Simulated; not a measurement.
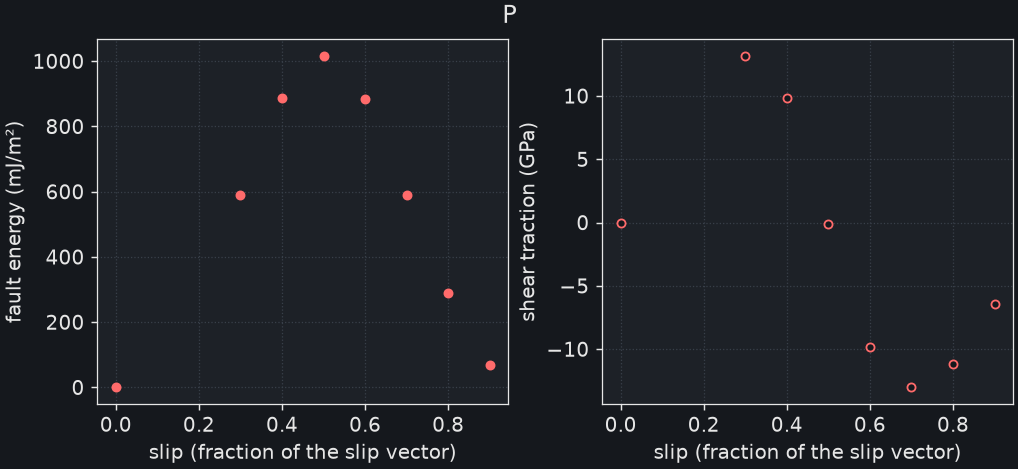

The figure shows the fault energy and shear traction against slip for P, space group P4/mmm (No. 123).

Structure:
```
CELL_PARAMETERS angstrom
-2.43474 0.00000 -0.00524
0.00000 -2.43463 0.00000
-0.01980 0.00000 9.58590
ATOMIC_POSITIONS crystal
P 0.00000 0.00000 0.87500
P 0.00000 0.00000 0.37500
P 0.00000 0.00000 0.12500
P 0.00000 0.00000 0.62500
```

Method: rigid slide of a crystal across a plane by tilting cell vector c, one fault a cell, unrelaxed, by plane-wave density functional theory with PAW datasets, free energies less that of the undisturbed cell; scalar-relativistic. Level: PBEsol, no spin polarisation.

| setting | value |
| --- | --- |
| wave cutoff | 420 eV |
| k mesh | 24×24×6 |
| occupations | Gaussian |
| smearing width | 0.15 eV |
| k shift | (0, 0, 0) (mesh steps) |
| start | relaxed |
| height of the cut | 0 (fraction of cell vector c) |
| slip vector | (1, 0) (multiples of cell vectors a and b) |

The points at slip 0.1 and 0.2 are left out of the plot. What values does the calculation give there?

| slip (fraction of the slip vector) | fault energy (mJ/m²) | shear traction (GPa) |
| --- | --- | --- |
| 0.1 | 76.3 | 6.20 |
| 0.2 | 289.8 | 10.97 |

Timing: 10 of the runs behind this (PBEsol single point; inputs of 4 atoms) took 21 to 30 s of wall time each (median 24 s), on 2 threads of Intel Xeon Platinum 8259CL (Skylake/Cascade Lake). Launch command: `dft run input.yaml --threads 2 --pin off --max-ram 5120MiB --backend cpu --events-out ev --progress --plain --runs-dir out`. The hosts were shared, so the times are rough. The program was a development build.
